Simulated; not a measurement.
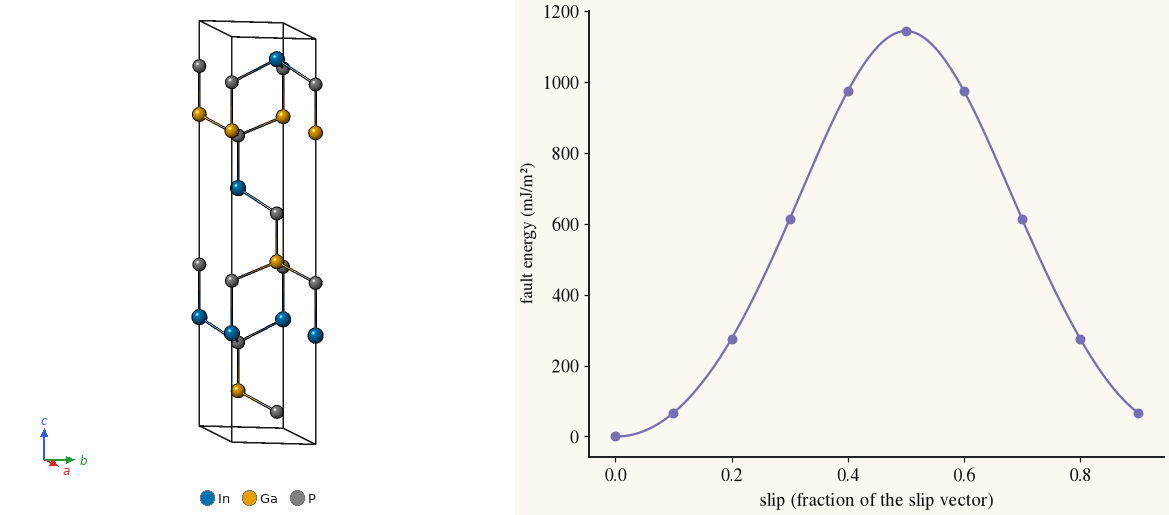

The figure shows the fault energy against slip for InGaP₂, space group R3m (No. 160). The cell is drawn beside the plot.

Structure:
```
CELL_PARAMETERS angstrom
-2.02737 -3.51151 0.00000
2.02737 -3.51151 0.00000
0.00000 0.00000 19.90303
ATOMIC_POSITIONS crystal
In 0.00000 0.00000 0.26850
In 0.33333 0.33333 0.60183
In 0.66667 0.66667 0.93516
Ga 0.00000 0.00000 0.76847
Ga 0.33333 0.33333 0.10180
Ga 0.66667 0.66667 0.43514
P 0.00000 0.00000 0.88782
P 0.33333 0.33333 0.22116
P 0.66667 0.66667 0.55449
P 0.00000 0.00000 0.39821
P 0.33333 0.33333 0.73154
P 0.66667 0.66667 0.06487
```

Calculation: rigid slide of a crystal across a plane by tilting cell vector c, one fault a cell, unrelaxed, by plane-wave density functional theory with PAW datasets, free energies less that of the undisturbed cell; scalar-relativistic. Level: r2SCAN, no spin polarisation.

```tsv
setting	value
wave cutoff	500 eV
k mesh	8×8×2
occupations	Gaussian
smearing width	0.05 eV
k shift	(0, 0, 0) (mesh steps)
start	as given
height of the cut	0 (fraction of cell vector c)
slip vector	(1, 0) (multiples of cell vectors a and b)
```

The points at slip 0.6, 0.7, 0.8 and 0.9 follow from computed ones by symmetry.

From this curve and the settings, what does the calculation give for the shear traction and gap on the k mesh at the same points?

The shear traction goes from 0.00 GPa at slip 0.0 to −3.35 GPa at 0.9, not monotonically, with a high of 9.30 GPa at 0.3 and a low of −9.30 GPa at 0.7. The gap on the k mesh stays open and runs from 0.946 eV at slip 0.0 to 0.923 eV at 0.9, with its least value, 0.518 eV, at 0.5.

```csv
slip (fraction of the slip vector),shear traction (GPa),gap on the k mesh (eV)
0.0,0.00,0.946
0.1,3.35,0.923
0.2,6.94,0.874
0.3,9.30,0.792
0.4,7.58,0.685
0.5,0.00,0.518
0.6,-7.58,0.685
0.7,-9.30,0.792
0.8,-6.94,0.874
0.9,-3.35,0.923
```

Keep in mind: reference crystal is not relaxed.

Timing: 6 of the runs behind this (r2SCAN single point; inputs of 12 atoms) needed 28 to 90 s of wall time each (median 82 s), on 2 threads of virtual AMD Turin (Zen 5). Launch command: `dft run input.yaml --threads 2 --pin off --max-ram 5120MiB --backend cpu --events-out ev --progress --plain --runs-dir out`. The hosts were shared, so the times are rough. The program was a development build.
